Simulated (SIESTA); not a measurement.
## A series of single points on CuAu

System: CuAu (2 atoms in the cell).
Method: Kohn-Sham DFT of a periodic cell, PBEsol, PseudoDojo 0.4 standard, converted to PSML, no spin polarisation (SIESTA 5.4.2).

The 7 runs differ only in the geometry, by an even scaling of the cell at fixed fractional positions. The structure derives from an entry of the Crystallography Open Database.

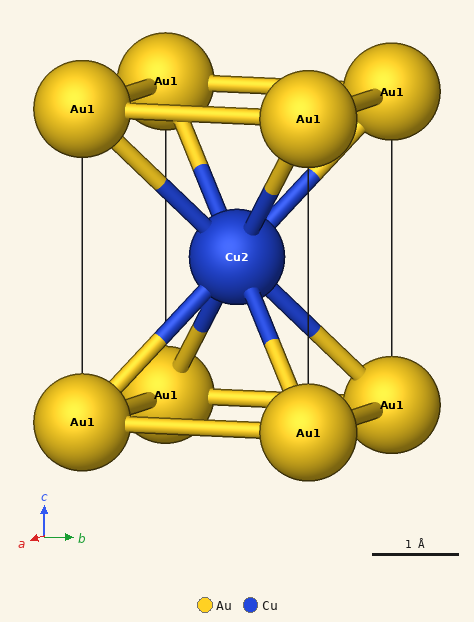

Figure 1. The structure of run 4 (ball-and-stick view of the cell of the calculation, seen slightly off an axis; atoms are numbered from 1 in the order of the input). An atom can appear more than once, as a periodic image.

### Input of run 4
```
SystemName                      CuAu
SystemLabel                     CuAu
NumberOfSpecies                 2
NumberOfAtoms                   2
%block ChemicalSpeciesLabel
  1  79 Au
  2  29 Cu
%endblock ChemicalSpeciesLabel

LatticeConstant                 1.0 Ang
%block LatticeVectors
     2.8107494552     0.0000000000     0.0000000000
     0.0000000000     2.8107494552     0.0000000000
     0.0000000000     0.0000000000     3.6850000000
%endblock LatticeVectors
AtomicCoordinatesFormat         Fractional
%block AtomicCoordinatesAndAtomicSpecies
     0.0000000000     0.0000000000     0.0000000000  1  Au
     0.5000000000     0.5000000000     0.5000000000  2  Cu
%endblock AtomicCoordinatesAndAtomicSpecies

%block kgrid.MonkhorstPack
    9   0   0  0.0
    0   9   0  0.0
    0   0   7  0.0
%endblock kgrid.MonkhorstPack
XC.Functional                   GGA
XC.Authors                      PBEsol
PAO.BasisSize                   DZP
PAO.EnergyShift                 0.003 Ry
Mesh.Cutoff                     800 Ry
OccupationFunction              FD
ElectronicTemperature           0.05 eV
MaxSCFIterations                120
SCF.MustConverge                false
SCF.Mixer.Method                Pulay
SCF.Mixer.Weight                0.25
SCF.Mixer.History               8
SCF.DM.Tolerance                5.0e-05
SCF.H.Tolerance                 1.0e-03 eV
WriteForces                     true
Charge.Mulliken                 end
%block PAO.Basis
  Au 5
  n=5 0 2
    2.662 0.000
  n=6 0 2
    6.968 0.000
  n=5 1 2
    3.170 0.000
  n=6 1 1
    6.968
  n=5 2 2
    5.436 0.000
  Cu 5
  n=3 0 2
    2.374 0.000
  n=4 0 2
    7.224 0.000
  n=3 1 2
    2.662 0.000
  n=4 1 1
    7.224
  n=3 2 2
    4.908 0.000
%endblock PAO.Basis
```

Command:
```bash
siesta CuAu.fdf > CuAu.out 2>&1
```

Run 5 differs from it as follows:
```diff
-     2.8107494552     0.0000000000     0.0000000000
-     0.0000000000     2.8107494552     0.0000000000
-     0.0000000000     0.0000000000     3.6850000000
+     2.8293642325     0.0000000000     0.0000000000
+     0.0000000000     2.8293642325     0.0000000000
+     0.0000000000     0.0000000000     3.7094046847
```

### Results, with one run withheld

| run | volume per atom (Å³) | free energy per atom, from the lowest run given (meV) | pressure (GPa) |
| --- | --- | --- | --- |
| 1 | 13.683 | 13.41 | 8.00 |
| 2 | 13.974 | 2.94 | 3.61 |
| 3 | 14.265 | 0.00 | −0.26 |
| 4 | 14.556 | 3.50 | −3.50 |
| 5 | 14.847 | ? | ? |
| 6 | 15.139 | 26.66 | −9.03 |
| 7 | 15.430 | 45.18 | −11.28 |

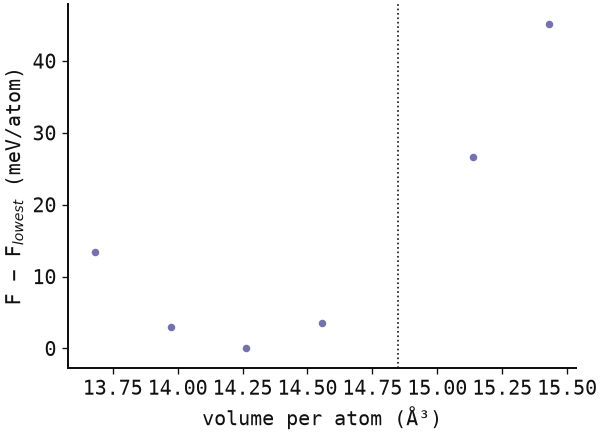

Figure 2. Free energy per atom of the runs given; the dotted line marks run 5.

Estimate the energy of run 5 from the others.

A cubic polynomial in V^(−2/3) (the Birch–Murnaghan form), fitted to the 6 runs given, misses them by at most 0.06 meV per atom. With x = V^(−2/3) − 0.16828 Å⁻², it reads F = 2.0711 − 2235.4 x + 5.917e+05 x² + 2.627e+06 x³ (meV per atom). At run 5 it gives 12.57 meV per atom, and the run itself gives 12.60. The slope of the fit gives a pressure −dF/dV of −6.45 GPa there, and the run prints −6.41 GPa. The fit has its minimum at 14.248 Å³ per atom, where V d²F/dV² gives 175 GPa. Cell shape and fractional positions are held, so this is the stiffness under even scaling; the relaxed bulk modulus wasn't computed.

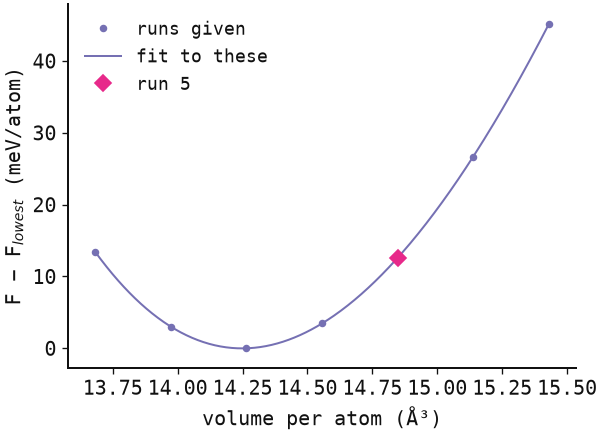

Figure 3. The fit and the withheld run.

### Some lines of the output (run 5)
```
[...]
outcell: Cell volume (Ang**3)        :     29.6949
stepf: Fermi-Dirac step function
siesta: Etot    =     -9152.906954
siesta: FreeEng =     -9152.918230
        iscf     Eharris(eV)        E_KS(eV)     FreeEng(eV)     dDmax    Ef(eV) dHmax(eV)
siesta: E_KS(eV) =            -9166.2063
siesta: E_KS - E_eggbox =     -9166.2063
siesta: Etot    =     -9166.206257
siesta: FreeEng =     -9166.210335
siesta:         Fermi =      -2.491963
siesta: Cell volume =         29.694905 Ang**3
    Orbital volume contribution        =           1.614026 eV
```

Notes: Points of doubt noted for this run: mulliken charges mean little with such far-reaching orbitals. Spin–orbit coupling is left out, which matters for Au. With a small basis of atomic orbitals these values can differ much from converged plane-wave results.

Timing: 7 timed runs behind this (PBEsol single point; inputs of 2 atoms) needed 35 to 39 s of wall time each (median 38 s), on one thread of Arm Neoverse V2. The hosts were shared with other jobs, which can slow a run.
